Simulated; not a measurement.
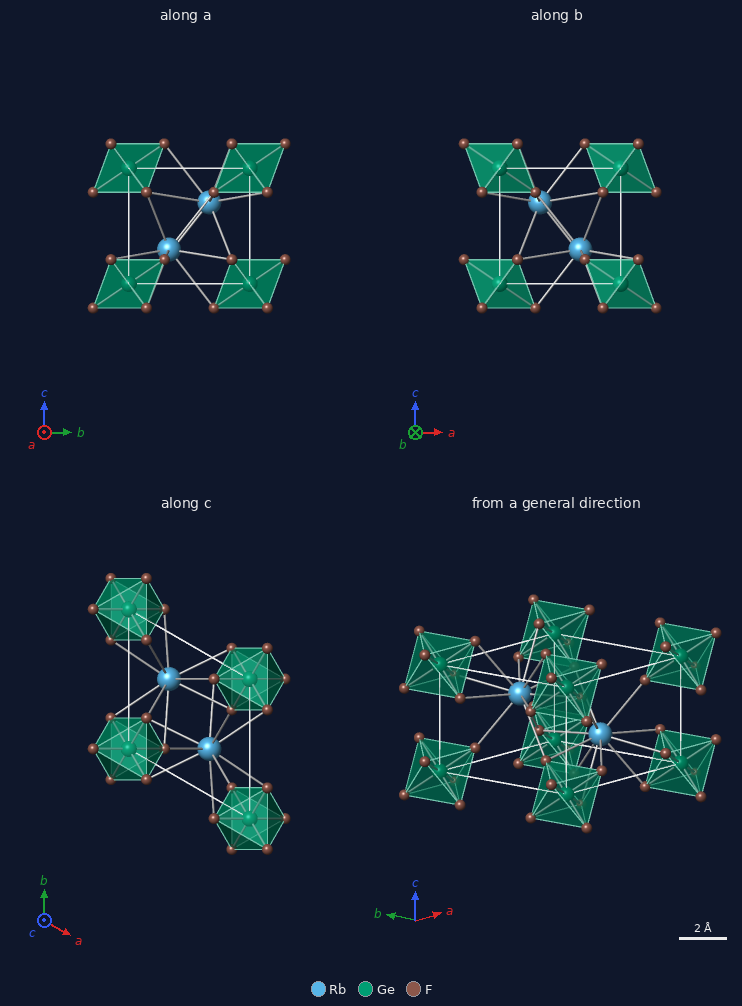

The image is a polyhedral drawing of a crystal, viewed along the a axis, along the b axis, along the c axis and from a general direction. The parallelepiped is the conventional unit cell. A few atoms beyond the faces are included.

The bonds drawn are F–Ge up to 2.30 Å, F–Rb up to 3.60 Å (cut-off distances).

The composition is Rb2GeF6.

### What is the coordination of Ge?

Six F in an octahedral arrangement at about 1.8 Å.

### Describe the environment of the Rb atoms.

Each Rb has twelve F at about 3.0 to 3.2 Å.

### Describe the connectivity.

With all bonds counted the structure is a three-dimensional framework. Leaving out the bonds to Rb, what remains is separate GeF6 groups.

### Name the polyhedra and say how they connect.

The polyhedra are GeF6 octahedra; they share no atoms with one another.

The starting point was a structure as deposited in the Crystallography Open Database. The geometry comes from a coarse first relaxation with the program, DFT PBE, scalar-relativistic, plane waves, PAW.

Run time: the PBE cell relaxation behind this (9 atoms in its input) took 17 s of wall time on one thread of Intel Xeon 6975P-C (Granite Rapids), with a peak memory of 0.48 GiB. The host was shared, and the program was a development build.
